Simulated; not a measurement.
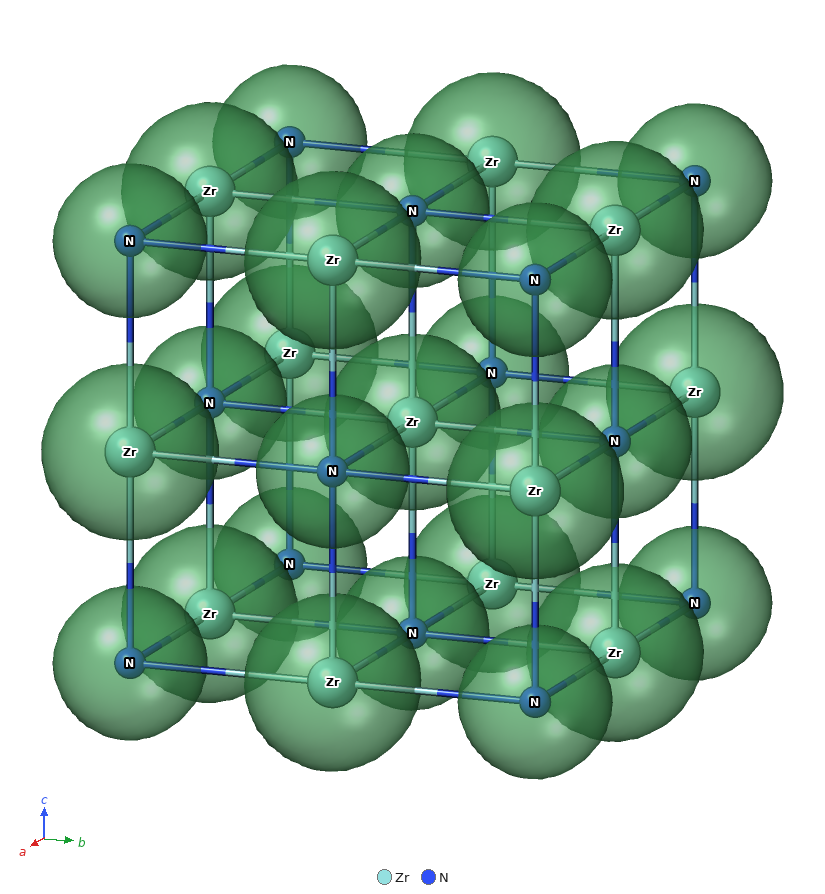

Figure. ZrN. Isosurface of the valence electron density at 0.8 e/Å³ (green), seen slightly off an axis. Sticks mark near contacts.

Space group Fm-3m; computed without spin polarisation.

Theory: DFT r2SCAN, plane waves, PAW.

In a PAW calculation such maps are meaningful between the atoms, not at the nuclei.

Input file:

```
crystal:
  lattice:
    - [0.0, 2.3, 2.3]
    - [2.3, 0.0, 2.3]
    - [2.3, 2.3, 0.0]
  atoms:
    - { symbol: Zr, position: [0.5, 0.5, 0.5] }
    - { symbol: "N", position: [0.0, 0.0, 0.0] }
basis:
  ecutwfc: 600.0
kpoints:
  mp_grid:
    kspacing: 0.19607843137254904
  band_path:
    path:
      - [0.375, 0.375, 0.75]
      - [0.0, 0.0, 0.0]
      - [0.5, 0.5, 0.5]
      - [0.5, 0.25, 0.75]
      - [0.5, 0.0, 0.5]
    npoints: 6
hamiltonian:
  xc: r2scan
  pseudopotentials:
    kind: paw
scf:
  n_extra_bands: 10
  occupations:
    method: cold
    width: 0.05
output:
  write_density: true
  write_potential: true
  volumetric_format: [xsf, npy]
```

Launched as:

```sh
python bands_zrn.py
```

Below, planes, directions and counts refer to the conventional cell (a = 4.60 Å, b = 4.60 Å, c = 4.60 Å, α = 90.00°, β = 90.00°, γ = 90.00°).

Which contacts does the surface bridge?

Answer. At this value the density breaks into separate islands; it holds about 65 % of the electrons treated as valence. It bridges none of the near contacts. It is pinched off along the sampled Zr–N (2.30 Å) contacts. On the grid the lowest density along these lines, outside the cores, is 0.44 e/Å³ (Zr–N, 2.30 Å).

Does the calculation make it a metal, or give it a gap?

Answer. It is metallic or semimetallic at this level of theory: no gap opens.

Cost: the run behind this (2 atoms in its input) took 6.3 s (wall time) on one thread of Arm Neoverse V2. The host was shared, and the program was a development build.
